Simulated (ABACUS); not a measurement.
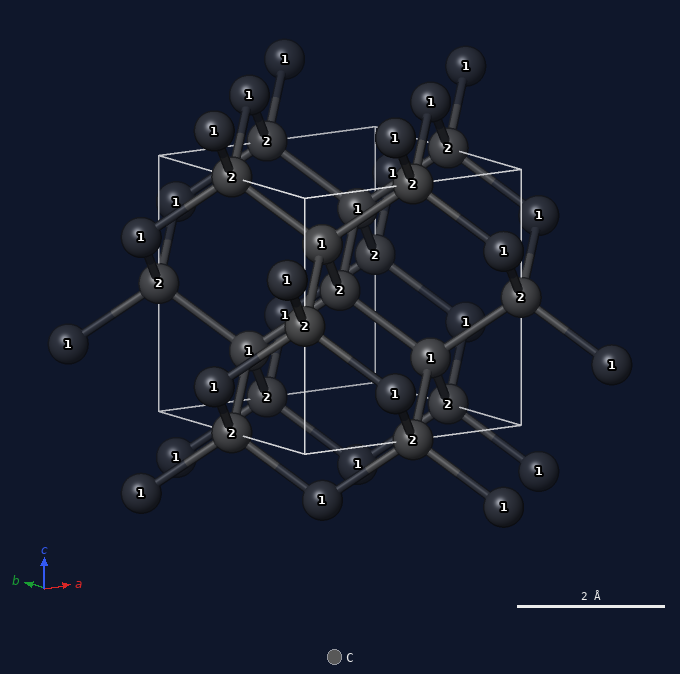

*The structure as given in the input (ball-and-stick view of the cell 4 times as large as that of the calculation, set on its symmetry axes, seen at an oblique angle; neighbours outside the cell are drawn fainter; atoms are numbered from 1 in the order of the input).*

Near neighbours in the crystal (not all of them lie inside the picture): C has 4 C at 1.54 Å.

## Band-structure run, with input and output: C

System: C (Fd-3m, 2 atoms in the cell).
Method: Kohn-Sham DFT of a periodic cell, WC, GBRV ultrasoft 1.5 PBEsol, no spin polarisation (ABACUS 3.10.1).

The structure derives from an entry of the Crystallography Open Database. It belongs to a series of runs on one base structure; here: bands on the converged density.

Input
```
INPUT_PARAMETERS
suffix              C
calculation         nscf
basis_type          pw
pseudo_dir          ./
symmetry            -1
dft_functional      wc
ecutwfc             40.0
pseudo_rcut         10
nspin               1
nbands              14
ks_solver           dav
smearing_method     fd
smearing_sigma      0.00367493
scf_thr             1e-08
scf_nmax            100
mixing_type         broyden
mixing_beta         0.7
ecutrho             320.0
init_chg            file
pw_diag_thr         1e-07
out_band            1
kpar                4
```

File STRU
```
ATOMIC_SPECIES
C 12.0110 c_pbesol_v1.2.uspp.F.UPF

LATTICE_CONSTANT
1.8897261246

LATTICE_VECTORS
0.0000000000 1.7833700000 1.7833700000
1.7833700000 0.0000000000 1.7833700000
1.7833700000 1.7833700000 0.0000000000

ATOMIC_POSITIONS
Direct

C
0.0
2
0.7500000000 0.7500000000 0.7500000000 1 1 1
0.5000000000 0.5000000000 0.5000000000 1 1 1
```

File KPT
```
K_POINTS
12
Line
0.00000000 0.00000000 0.00000000 10 // G
0.50000000 0.00000000 0.50000000 10 // X
0.50000000 0.25000000 0.75000000 10 // W
0.37500000 0.37500000 0.75000000 10 // K
0.00000000 0.00000000 0.00000000 10 // G
0.50000000 0.50000000 0.50000000 10 // L
0.62500000 0.25000000 0.62500000 10 // U
0.50000000 0.25000000 0.75000000 10 // W
0.50000000 0.50000000 0.50000000 10 // L
0.37500000 0.37500000 0.75000000 1 // K
0.62500000 0.25000000 0.62500000 10 // U
0.50000000 0.00000000 0.50000000 1 // X
```

Machine: 4 threads of Intel Xeon (Granite Rapids), 16 GiB of memory available, shared host.

Command:
```bash
OMP_NUM_THREADS=1 mpirun -np 4 abacus > log
```

What the program printed
```
ABACUS v3.10.1

               Atomic-orbital Based Ab-initio Computation at UStc

 ------------------------------------------------------------------------------------

 READING GENERAL INFORMATION
                           global_out_dir = OUT.C/
                           global_in_card = INPUT
                               pseudo_dir = ./
                              orbital_dir =
                                    DSIZE = 4
                                    GSIZE = 1

 READING UNITCELL INFORMATION
                                    ntype = 1
                  lattice constant (Bohr) = 1.88973
              lattice constant (Angstrom) = 1

 READING ATOM TYPE 1
                               atom label = C
                      L=0, number of zeta = 1
                      L=1, number of zeta = 1
                      L=2, number of zeta = 1
             number of atom for this type = 2

                        TOTAL ATOM NUMBER = 2
DIRECT COORDINATES
    atom                   x                   y                   z     mag                  vx                  vy                  vz
taud_C1            0.7500000000        0.7500000000        0.7500000000  0.0000        0.0000000000        0.0000000000        0.0000000000
taud_C2            0.5000000000        0.5000000000        0.5000000000  0.0000        0.0000000000        0.0000000000        0.0000000000

                          Volume (Bohr^3) = 76.551
                             Volume (A^3) = 11.3437

 Lattice vectors: (Cartesian coordinate: in unit of a_0)
                   +0            +1.78337            +1.78337
             +1.78337                  +0            +1.78337
             +1.78337            +1.78337                  +0
 Reciprocal vectors: (Cartesian coordinate: in unit of 2 pi/a_0)
            -0.280368           +0.280368           +0.280368
            +0.280368           -0.280368           +0.280368
            +0.280368           +0.280368           -0.280368
 The esolver type has been set to : ksdft_pw

                PAO radial cut off (Bohr) = 10

 Read in pseudopotential file is c_pbesol_v1.2.uspp.F.UPF
                     pseudopotential type = US
          exchange-correlation functional = PBEsol
                 nonlocal core correction = 1
                        valence electrons = 4
                                     lmax = 1
                           number of zeta = 2
                     number of projectors = 4
                           L of projector = 0
                           L of projector = 0
                           L of projector = 1
                           L of projector = 1
 XC functional updated to : wc
          exchange-correlation functional = WC
     initial pseudo atomic orbital number = 8

 SETUP THE ELECTRONS NUMBER
             electron number of element C = 4
       total electron number of element C = 8
            AUTOSET number of electrons:  = 8
                           occupied bands = 4
                                   NBANDS = 14
                                   NLOCAL = 18

 SETUP THE PLANE WAVE BASIS
 energy cutoff for charge/potential (unit:Ry) = 160
            fft grid for charge/potential = [ 20, 20, 20 ]
                        fft grid division = [ 1, 1, 1 ]
        big fft grid for charge/potential = [ 27, 27, 27 ]
                                     nbxx = 19683
                                     nrxx = 8000

 SETUP PLANE WAVES FOR CHARGE/POTENTIAL
                    number of plane waves = 2685
                         number of sticks = 253

 PARALLEL PW FOR CHARGE/POTENTIAL
     PROC   COLUMNS(POT)             PW
        1            253           2685
 --------------- sum -------------------
        1            253           2685
                            number of |g| = 64
                                  max |g| = 14.4636
                                  min |g| = 0

 energy cutoff for dense charge/potential (unit:Ry) = 320
      fft grid for dense charge/potential = [ 27, 27, 27 ]
                                     nrxx = 19683

 SETUP PLANE WAVES FOR dense CHARGE/POTENTIAL
                    number of plane waves = 7391
                         number of sticks = 499

 PARALLEL PW FOR dense CHARGE/POTENTIAL
     PROC   COLUMNS(POT)             PW
        1            499           7391
 --------------- sum -------------------
        1            499           7391
                            number of |g| = 125
                                  max |g| = 28.6127
                                  min |g| = 0

----------- Double Check Mixing Parameters Begin ------------
mixing_type: broyden
mixing_beta: 0.7
mixing_gg0: 1
mixing_gg0_min: 0.1
mixing_ndim: 8
----------- Double Check Mixing Parameters End ------------

 SETUP K-POINTS
                                    nspin = 1
                                   nkstot = 102
K-POINTS DIRECT COORDINATES
 KPOINTS    DIRECT_X    DIRECT_Y    DIRECT_Z  WEIGHT
       1  0.00000000  0.00000000  0.00000000  1.0000
       2  0.05000000  0.00000000  0.05000000  1.0000
       3  0.10000000  0.00000000  0.10000000  1.0000
       4  0.15000000  0.00000000  0.15000000  1.0000
       5  0.20000000  0.00000000  0.20000000  1.0000
       6  0.25000000  0.00000000  0.25000000  1.0000
       7  0.30000000  0.00000000  0.30000000  1.0000
       8  0.35000000  0.00000000  0.35000000  1.0000
       9  0.40000000  0.00000000  0.40000000  1.0000
      10  0.45000000  0.00000000  0.45000000  1.0000
      11  0.50000000  0.00000000  0.50000000  1.0000
      12  0.50000000  0.02500000  0.52500000  1.0000
      13  0.50000000  0.05000000  0.55000000  1.0000
      14  0.50000000  0.07500000  0.57500000  1.0000
      15  0.50000000  0.10000000  0.60000000  1.0000
      16  0.50000000  0.12500000  0.62500000  1.0000
      17  0.50000000  0.15000000  0.65000000  1.0000
      18  0.50000000  0.17500000  0.67500000  1.0000
      19  0.50000000  0.20000000  0.70000000  1.0000
      20  0.50000000  0.22500000  0.72500000  1.0000
      21  0.50000000  0.25000000  0.75000000  1.0000
      22  0.48750000  0.26250000  0.75000000  1.0000
      23  0.47500000  0.27500000  0.75000000  1.0000
      24  0.46250000  0.28750000  0.75000000  1.0000
      25  0.45000000  0.30000000  0.75000000  1.0000
      26  0.43750000  0.31250000  0.75000000  1.0000
      27  0.42500000  0.32500000  0.75000000  1.0000
      28  0.41250000  0.33750000  0.75000000  1.0000
      29  0.40000000  0.35000000  0.75000000  1.0000
      30  0.38750000  0.36250000  0.75000000  1.0000
[... 72 further k points ...]

           k-point number in this process = 26
       minimum distributed K point number = 25

[... K-POINTS CARTESIAN COORDINATES: 26 rows ...]

[... K-POINTS DIRECT COORDINATES: 26 rows ...]

 SETUP PLANE WAVES FOR WAVE FUNCTIONS
     energy cutoff for wavefunc (unit:Ry) = 40
              fft grid for wave functions = [ 20, 20, 20 ]
                    number of plane waves = 531
                         number of sticks = 85

 PARALLEL PW FOR WAVE FUNCTIONS
     PROC   COLUMNS(POT)             PW
        1             85            531
 --------------- sum -------------------
        1             85            531

 SETUP NONLOCAL PSEUDOPOTENTIALS IN PLANE WAVE BASIS
 C non-local projectors:
 projector 1 L=0
 projector 2 L=0
 projector 3 L=1
 projector 4 L=1
      TOTAL NUMBER OF NONLOCAL PROJECTORS = 16

 Init Non-Local PseudoPotential table :
 Init Non-Local-Pseudopotential done.

                                     npwx = 342

 Make real space PAO into reciprocal space.
       max mesh points in Pseudopotential = 597
     dq(describe PAO in reciprocal space) = 0.01
                                    max q = 763

 number of pseudo atomic orbitals for C is 2
WARNING: norm of atomic wavefunction # 2 of atomic type C is 0.99999, renormalized

 -------------------------------------------
 NONSELF-CONSISTENT
 -------------------------------------------
                                 init_chg = file
 try to read charge from file
 Read in the charge density: OUT.C//C-CHARGE-DENSITY.restart

 PW ALGORITHM --------------- ION=   1  ELEC=   1--------------------------------
 k(1/102) Iter steps (avg)=10 threshold=1e-07
 k(2/102) Iter steps (avg)=9 threshold=1e-07
 k(3/102) Iter steps (avg)=9 threshold=1e-07
 k(4/102) Iter steps (avg)=9 threshold=1e-07
 k(5/102) Iter steps (avg)=11 threshold=1e-07
 k(6/102) Iter steps (avg)=14 threshold=1e-07
 k(7/102) Iter steps (avg)=16 threshold=1e-07
 k(8/102) Iter steps (avg)=24 threshold=1e-07
 k(9/102) Iter steps (avg)=24 threshold=1e-07
 k(10/102) Iter steps (avg)=17 threshold=1e-07
 k(11/102) Iter steps (avg)=13 threshold=1e-07
 k(12/102) Iter steps (avg)=13 threshold=1e-07
 k(13/102) Iter steps (avg)=13 threshold=1e-07
 k(14/102) Iter steps (avg)=13 threshold=1e-07
 k(15/102) Iter steps (avg)=13 threshold=1e-07
 k(16/102) Iter steps (avg)=15 threshold=1e-07
 k(17/102) Iter steps (avg)=17 threshold=1e-07
 k(18/102) Iter steps (avg)=18 threshold=1e-07
 k(19/102) Iter steps (avg)=18 threshold=1e-07
 k(20/102) Iter steps (avg)=18 threshold=1e-07
 k(21/102) Iter steps (avg)=19 threshold=1e-07
 k(22/102) Iter steps (avg)=18 threshold=1e-07
 k(23/102) Iter steps (avg)=20 threshold=1e-07
 k(24/102) Iter steps (avg)=17 threshold=1e-07
 k(25/102) Iter steps (avg)=16 threshold=1e-07
 k(26/102) Iter steps (avg)=16 threshold=1e-07
[... levels at 26 k points of this process ...]

 Density error is 0.00000000000
                          Error Threshold = 1.00000000000e-07
----------------------------------------------------------
     Energy           Rydberg                 eV
----------------------------------------------------------
 E_KohnSham     -23.0143280105       -313.1259965835
 E_KS(sigma->0) -23.0143280105       -313.1259965835
 E_Harris       -23.0143280105       -313.1259965835
 E_band         2.4930152067         33.9192120113
 E_one_elec     7.9993133763         108.8362420052
 E_Hartree      1.9113648941         26.0054535167
 E_xc           -7.3503177775        -100.0062038851
 E_Ewald        -25.5746885033       -347.9614882202
 E_entropy(-TS) -0.0000000000        -0.0000000001
 E_descf        0.0000000000         0.0000000000
 E_exx          0.0000000000         0.0000000000
 E_Fermi        1.2021323215         16.3558493220
----------------------------------------------------------

 charge density convergence is achieved
 final etot is -313.12599658 eV
 EFERMI = 16.355849322 eV

 STATE ENERGY(eV) AND OCCUPATIONS    NSPIN == 1
 1/26 kpoint (Cartesian) = 0.0000 0.0000 0.0000 (331 pws)
       1       -8.18182      0.0196078
       2        13.2879      0.0196078
       3        13.2879      0.0196078
       4        13.2879      0.0196078
       5        18.8593    3.53018e-24
       6        18.8593    3.53015e-24
       7        18.8593    3.53011e-24
       8        26.6721        0.00000
       9        32.2978        0.00000
      10        39.8620        0.00000
      11        39.8620        0.00000
      12        40.6276        0.00000
      13        40.6276        0.00000
      14        40.6276        0.00000

 2/26 kpoint (Cartesian) = 0.0000 0.028037 0.0000 (331 pws)
       1       -8.08940      0.0196078
       2        12.9170      0.0196078
       3        12.9170      0.0196078
       4        13.0636      0.0196078
       5        18.7838    1.59742e-23
       6        19.3091    4.37180e-28
       7        19.3091    4.37176e-28
       8        26.7333        0.00000
       9        32.4629        0.00000
      10        37.3242        0.00000
      11        39.9790        0.00000
      12        40.8446        0.00000
      13        40.8446        0.00000
      14        42.8912        0.00000

 3/26 kpoint (Cartesian) = 0.0000 0.056074 0.0000 (327 pws)
       1       -7.81257      0.0196078
       2        12.0568      0.0196078
       3        12.0568      0.0196078
       4        12.4262      0.0196078
       5        18.5765    1.00856e-21
       6        20.4039    1.35419e-37
       7        20.4039    1.35417e-37
       8        26.7556        0.00000
       9        32.9294        0.00000
      10        34.8421        0.00000
      11        40.3302        0.00000
      12        41.4922        0.00000
      13        41.4922        0.00000
      14        44.6045        0.00000

 4/26 kpoint (Cartesian) = 0.0000 0.084110 0.0000 (327 pws)
       1       -7.35273      0.0196078
       2        11.0453      0.0196078
       3        11.0453      0.0196078
       4        11.4528      0.0196078
       5        18.2855    3.40011e-19
       6        21.7984    1.04416e-49
       7        21.7984    1.04415e-49
       8        26.2872    1.07120e-88
       9        33.3081        0.00000
      10        33.6191        0.00000
      11        40.9153        0.00000
      12        42.5565        0.00000
      13        42.5565        0.00000
      14        45.8276        0.00000

 5/26 kpoint (Cartesian) = 0.0000 0.11215 0.0000 (331 pws)
       1       -6.71231      0.0196078
       2        10.0523      0.0196078
       3        10.0523      0.0196078
       4        10.2236      0.0196078
       5        17.9682    1.93935e-16
       6        23.3128    7.33499e-63
       7        23.3128    7.33492e-63
       8        25.0556    5.34186e-78
       9        32.9654        0.00000
      10        34.4246        0.00000
      11        41.7344        0.00000
      12        44.0000        0.00000
      13        44.0000        0.00000
      14        47.1164        0.00000

 6/26 kpoint (Cartesian) = 0.0000 0.14018 0.0000 (311 pws)
       1       -5.89508      0.0196078
       2        8.80224      0.0196078
       3        9.15451      0.0196078
       4        9.15451      0.0196078
       5        17.6795    6.24415e-14
       6        23.4398    5.78645e-64
       7        24.8555    2.91952e-76
       8        24.8555    2.91948e-76
       9        33.3723        0.00000
      10        35.2281        0.00000
      11        42.7887        0.00000
      12        45.7149        0.00000
      13        45.7149        0.00000
      14        48.6986        0.00000

[... levels at 20 further k points ...]

 --------------------------------------------
 !FINAL_ETOT_IS -313.1259965835118 eV
 --------------------------------------------

 Output bands in file: OUT.C/BANDS_1.dat
```

Standard output
```
ABACUS v3.10.1

               Atomic-orbital Based Ab-initio Computation at UStc

 dft_functional readin is: wc
 dft_functional in pseudopot file is: PBEsol
 Please make sure this is what you need
 UNIFORM GRID DIM        : 20 * 20 * 20
 UNIFORM GRID DIM(BIG)   : 27 * 27 * 27
 UNIFORM GRID DIM(DENSE) : 27 * 27 * 27
 ---------------------------------------------------------
 ---------------------------------------------------------
 SPIN    KPOINTS         PROCESSORS  THREADS
 1       102             4           4
 ---------------------------------------------------------
 Use plane wave basis
 ---------------------------------------------------------
 ELEMENT NATOM       XC
 C       2
 ---------------------------------------------------------
 Initial plane wave basis and FFT box
 ---------------------------------------------------------
 -------------------------------------------
 NONSELF-CONSISTENT :
 -------------------------------------------
 START CHARGE      : file
 ITER       ETOT/eV          EDIFF/eV         DRHO     TIME/s
 DA1     -3.13125997e+02   0.00000000e+00   0.0000e+00   0.31
```

Key numbers

```csv
quantity,value
outcome,converged
space group (tolerance 0.01 Å),Fd-3m (227)
electrons treated,8
Fermi energy of the self-consistent step,16.001 eV
gap on the band path,4.06 eV
wall time,0.62 s (CPU time 2.1 s)
peak memory,0.36 GiB
```
